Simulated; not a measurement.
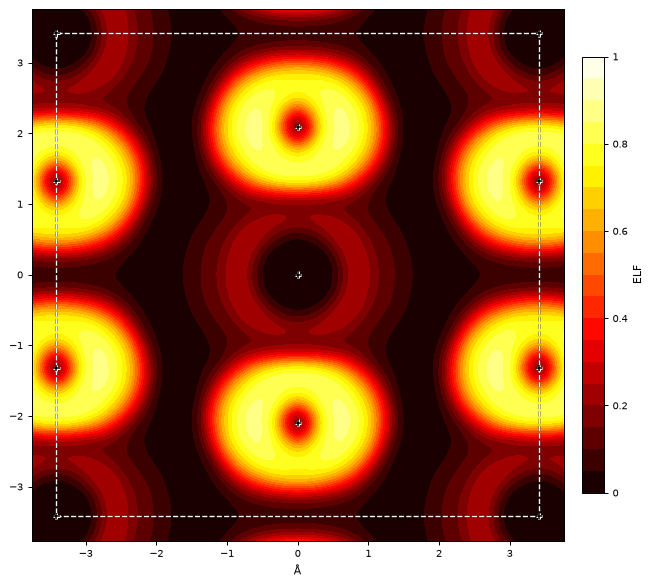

The ELF on a plane through atoms (crosses mark nuclei in the plane).

Level of theory: DFT PBE, scalar-relativistic, plane waves, PAW.

Candidates:
A. SnO$_{2}$, a = 6.83 Å, b = 6.83 Å, c = 8.08 Å, α = 115.00°, β = 115.00°, γ = 90.00°. Space group P4₂/mnm; a structure from a database of computed crystals, not necessarily the ambient phase.
B. Al$_{8}$In$_{7}$Sb$_{16}$ (cell charge +1, with a compensating background) (cell with a defect), a = 11.12 Å, b = 11.12 Å, c = 11.12 Å, α = 109.37°, β = 109.52°, γ = 109.52°. Spin-polarised.

**Which system is this?**

Candidate A: SnO$_{2}$ on the (001) plane of the calculation cell, which holds Sn and O. Sn–O (2.09 Å): the ELF peaks at about 0.80 in the valence shell of O, 0.6 Å from its nucleus, and is about 0.25 at the midpoint: no localised pair shows between them.

Time and hardware: of two timed runs behind this (inputs of 24 to 31 atoms), the shorter needed 4.1 s of wall time and the longer 87 s, on 4 threads of AMD EPYC 9R45 (Zen 5) or Intel Xeon Platinum 8488C (Sapphire Rapids). The hosts were shared, so the times are rough. The program was a development build.
